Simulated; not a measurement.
**Te4Pt3: densities and their changes**

Space group R-3m; not relaxed (largest force 0.4 eV/Å); the calculation finds a residual pressure of about 4 GPa at this fixed cell.

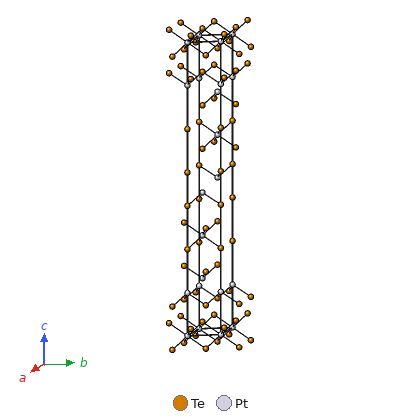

The conventional cell.

```
Te Pt
1.0
     3.98800    0.00000    0.00000
    -1.99400    3.45371    0.00000
     0.00000    0.00000   35.39000
Te Pt
12 9
Direct
  0.66667 0.33333 0.77633
  0.00000 0.00000 0.44300
  0.33333 0.66667 0.10967
  0.66667 0.33333 0.89033
  0.00000 0.00000 0.55700
  0.33333 0.66667 0.22367
  0.66667 0.33333 0.62833
  0.33333 0.66667 0.96167
  0.00000 0.00000 0.29500
  0.00000 0.00000 0.70500
  0.66667 0.33333 0.03833
  0.33333 0.66667 0.37167
  0.66667 0.33333 0.33333
  0.33333 0.66667 0.66667
  0.00000 0.00000 0.00000
  0.66667 0.33333 0.47933
  0.33333 0.66667 0.81267
  0.00000 0.00000 0.14600
  0.00000 0.00000 0.85400
  0.66667 0.33333 0.18733
  0.33333 0.66667 0.52067
```

Theory: DFT PBE, scalar-relativistic, plane waves, PAW.

Core electrons are frozen (PAW), so the maps are meaningful between the atoms, not at the nuclei.

Part 1: Bonding charge

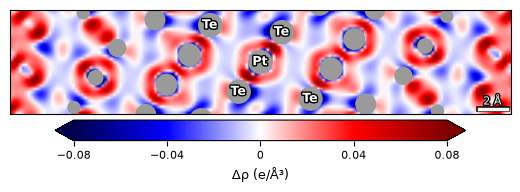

Density of the crystal less the sum of free-atom densities: a map on the (111) plane of the conventional cell, with grey discs over the atomic cores. Cores are masked to 0.9 Å (Te) and 0.9 Å (Pt).

Where does charge go when the atoms form this crystal?

Answer. Pt–Te (2.64 Å): Δρ is +0.09 e/Å³ at the midpoint, where it peaks: a build-up of bond charge. Pt–Pt (2.73 Å): Δρ is +0.07 e/Å³ at the midpoint (this contact isn't in the plane drawn). Te–Te (3.42 Å): Δρ is +0.011 e/Å³ at the midpoint. Over the whole cell, outside the masked cores, the largest gain, 0.1 e/Å³, lies 1.3 Å from a tellurium nucleus and 1.4 Å from a platinum one, and the largest loss lies at the edge of the masked core of Pt. In all about 0.25 e an atom is rearranged against the free atoms. Bader charges: Te +0.27 to +0.35 and Pt −0.52 to −0.37 e.

Part 2: One group of states

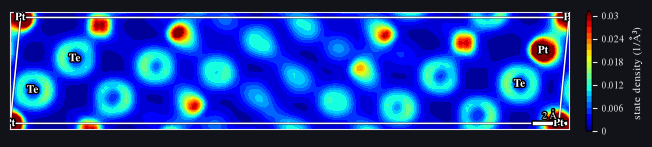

Density of the Kohn–Sham states from −1.2 to 0.0 eV about the Fermi level (the filled states just under the Fermi level), scaled to one electron a cell: a map on the (111) plane of the conventional cell.

Which atoms and orbitals make up these states?

Answer. Löwdin projections on the PAW files' atomic orbitals give Te 5p (65 %) and Pt 5d (30 %). In space (atomic cells sized by Bader volumes) the density divides as Te about 55 % and Pt about 45 %.

Part 3: Change of volume

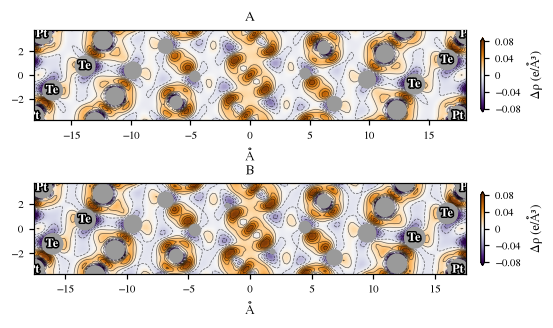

Te4Pt3: deformation density on the (111) plane of the conventional cell at two volumes, with the same fractional coordinates and one colour scale. Grey discs cover the cores. Panel B has 90 % of the volume of panel A.

What changes between the database cell and the scaled one?

Answer. From A to B, Pt–Te goes from 2.64 to 2.55 Å, and Δρ at its midpoint from +0.09 to +0.1 e/Å³. From A to B, Te–Te goes from 3.42 to 3.30 Å, and Δρ at its midpoint from +0.011 to +0.015 e/Å³. The pressure is 4 GPa in A and 21 GPa in B. Bader charges in A: Te +0.27 to +0.35 and Pt −0.52 to −0.37 e; in B: Te +0.33 to +0.41 and Pt −0.62 to −0.43 e. The rearranged charge is 0.25 e an atom in A and 0.25 e in B. The scaled cell isn't relaxed: forces reach 1.8 eV/Å.

Part 4: Moving an atom

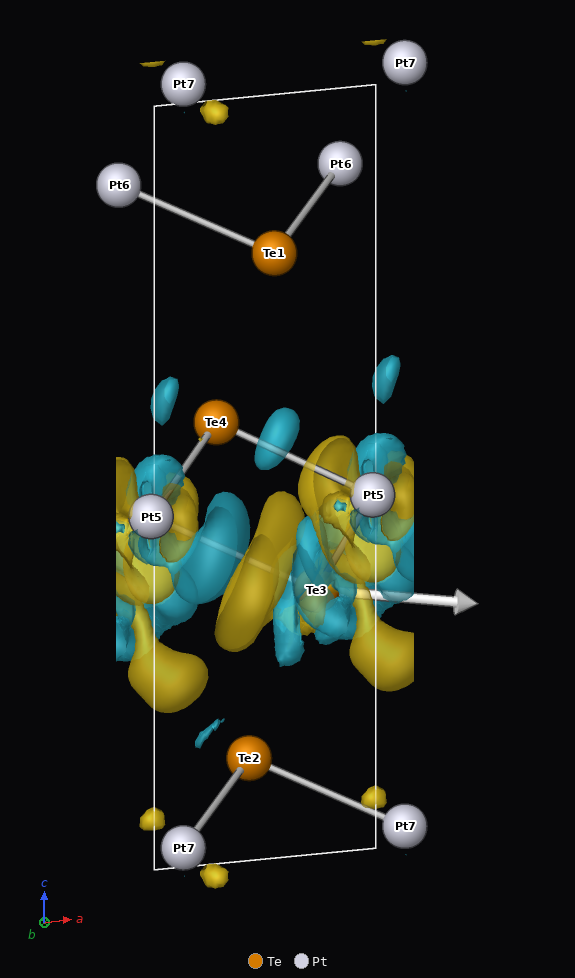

*Te3 was moved by 0.15 Å roughly along [2 −1 0] in the axes of the cell drawn (arrow, not to scale). Change of the density less the rigid motion of the neutral atom's own density: yellow surfaces at +0.004 and cyan ones at −0.004 e/Å³, in the cell of the calculation (origin moved) seen along the b axis.*

Not relaxed before the move (largest force component 0.4 eV/Å).

How do the electrons respond beyond following the atom?

Answer. About 0.10 e is rearranged in the cell. Outside the cores the largest gain, 0.02 e/Å³, lies 1.0 Å from a tellurium nucleus, and the largest loss, 0.03 e/Å³, lies 1.3 Å from a platinum nucleus and 1.6 Å from a tellurium one.

What restoring force does the calculation give for this move?

Answer. The force on it changes by 0.89 eV/Å along the move, against it: a stiffness of about 5.9 eV/Å² for this sublattice shift.

Part 5: Putting it together

The two pressures give a mean stiffness −ΔP/Δln V of about 163 GPa over this range, with the atoms held at their fractional positions.

Run times: 110 s (base cell), 93 s (state densities), 2.2 min (scaled cell) and 3.4 min (moved atom), on 2 threads of Intel(R) Xeon(R) Platinum 8259CL CPU @ 2.50GHz (Skylake/Cascade Lake), on a shared host.
